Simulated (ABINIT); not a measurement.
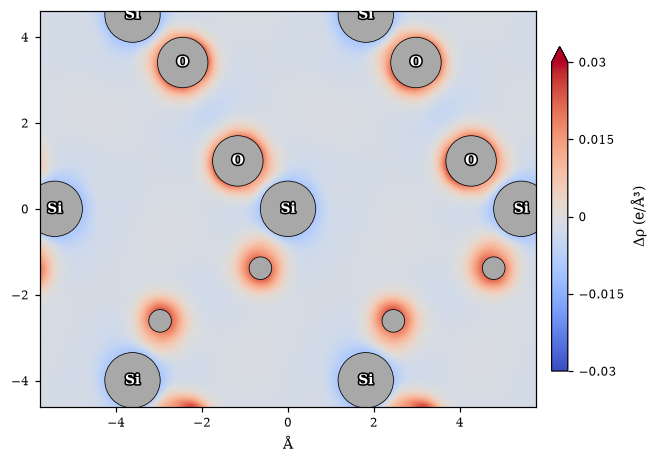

SiO$_{2}$. Difference of the valence pseudo-densities of two functionals at the same geometry, on the (110) plane of the calculation cell: PBE less LDA.

Space group P3₁21; a structure from a database of computed crystals, not necessarily the ambient phase.

Both computed with ABINIT (plane waves, PAW), on the same k-point mesh. Grey discs cover the atomic cores.

> Where does the change of functional move the electrons?

Against LDA, PBE gives more density around O (+0.008 e/Å³ on average at 0.7 Å from the nucleus).

Of two timed runs behind this (inputs of 9 atoms), the shorter took 5.1 min of wall time and the longer 5.2 min, on one thread of AMD EPYC 9R45 (Zen 5). The hosts were shared, so the times are rough.
